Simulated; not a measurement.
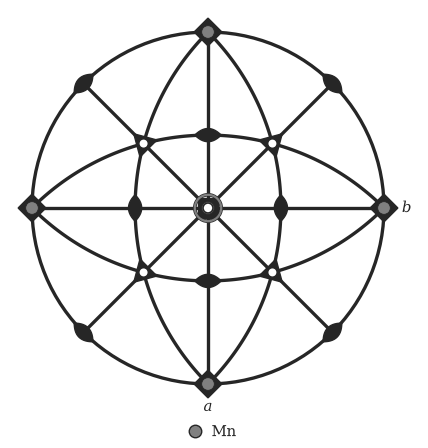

Crystal: Mn3RhN, the geometry relaxed with DFT PBE, scalar-relativistic, plane waves, PAW. Directions from one nitrogen atom at (1/2, 1/2, 1/2) to its bonded neighbours, in stereographic projection down c (filled: above the plane of the page or in it, open: below). All values are computed from the atomic coordinates in the standard setting (tolerance 0.002 Å).

Neighbours are counted up to 2.49 Å for Mn; other elements are left out. The symmetry elements of the site are drawn in: heavy lines are mirror planes (a heavy rim: a mirror in the plane of the page); lens, triangle, square and hexagon are 2-, 3-, 4- and 6-fold axes, a lens in an open square is −4, a triangle in an open hexagon −6; thin dashed diameters join the ends of axes that lie in the page; a small open circle marks inversion.

```yaml
crystal:
  lattice:
    - [3.88406, 0.00000, 0.00000]
    - [0.00000, 3.88406, 0.00000]
    - [0.00000, 0.00000, 3.88406]
  atoms:
    - { symbol: Mn, position: [0.00000, 0.50000, 0.50000] }
    - { symbol: Mn, position: [0.50000, 0.00000, 0.50000] }
    - { symbol: Mn, position: [0.50000, 0.50000, 0.00000] }
    - { symbol: Rh, position: [0.00000, 0.00000, 0.00000] }
    - { symbol: N, position: [0.50000, 0.50000, 0.50000] }
```

Question: How many neighbours are there, and at what angles?

Answer: 6: 6 Mn at 1.94 Å. Angles between bonds: 90° (12×), 180° (3×).

Question: What is the site's symmetry in the crystal?

Answer: Point group m-3m (Oh), order 48: three fourfold axes, four threefold axes, six twofold axes, nine mirror planes, an inversion centre. In Pm-3m (No. 221) this is Wyckoff position 1b.

The PBE cell relaxation behind this (5 atoms in its input) took 3.2 min on one thread of Intel Xeon Platinum 8175M (Skylake/Cascade Lake). The command was `dft run input.yaml --threads 1 --pin off --max-ram 2560MiB --backend cpu --events-out ev --progress --plain --runs-dir out`. The host was shared, so the time is rough. The program was a development build.
